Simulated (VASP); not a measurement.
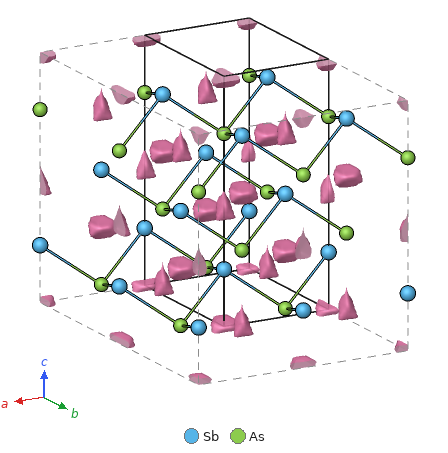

The pink surface encloses the points that the centre of a probe sphere of radius 0.90 Å can occupy in SbAs (R3m), computed on a grid of about 0.11 Å (2×2×1 cells shown, view from a free direction; pale faces close the region where the box cuts it).

Atoms are hard spheres with covalent radii (Cordero): Sb 1.39 Å, As 1.19 Å.

Source of the atomic positions: a cell listed in the Materials Project, as set up for an electronic-structure calculation.

```
Sb As
1.0
     4.06543    0.00000    0.00000
    -2.03271    3.52076    0.00000
     0.00000    0.00000   11.14978
Sb As
3 3
Direct
  0.00000 0.00000 0.22910
  0.66667 0.33333 0.56243
  0.33333 0.66667 0.89577
  0.66667 0.33333 0.10423
  0.33333 0.66667 0.43757
  0.00000 0.00000 0.77090
```

Question: Describe the connectivity of the accessible space.

Answer: They are isolated pockets that do not connect across cells.

Question: What share of the cell can the probe's centre reach?

Answer: About 1.3 % of the volume (2.1 Å³ of 159.6 Å³).

Question: Give the largest included and the largest free sphere.

Answer: The largest sphere that fits anywhere has a diameter of 2.42 Å; the largest that can travel through the crystal, about 1.6 Å.

Question: How does the connectivity change as the probe shrinks?

Answer: Below a radius of about 0.81 Å the space forms a two-dimensional network in layers parallel to (001). Below a radius of about 0.75 Å the space forms a three-dimensional network. These are grid estimates, good to about 0.05 Å.

Run time: the PBE single point behind this (2 atoms in its input) took 31 s on one MPI rank of Intel Xeon Platinum 8488C (Sapphire Rapids). Command: `mpirun -np 1 vasp_std > vasp.out`. The host was shared, so the time is rough.
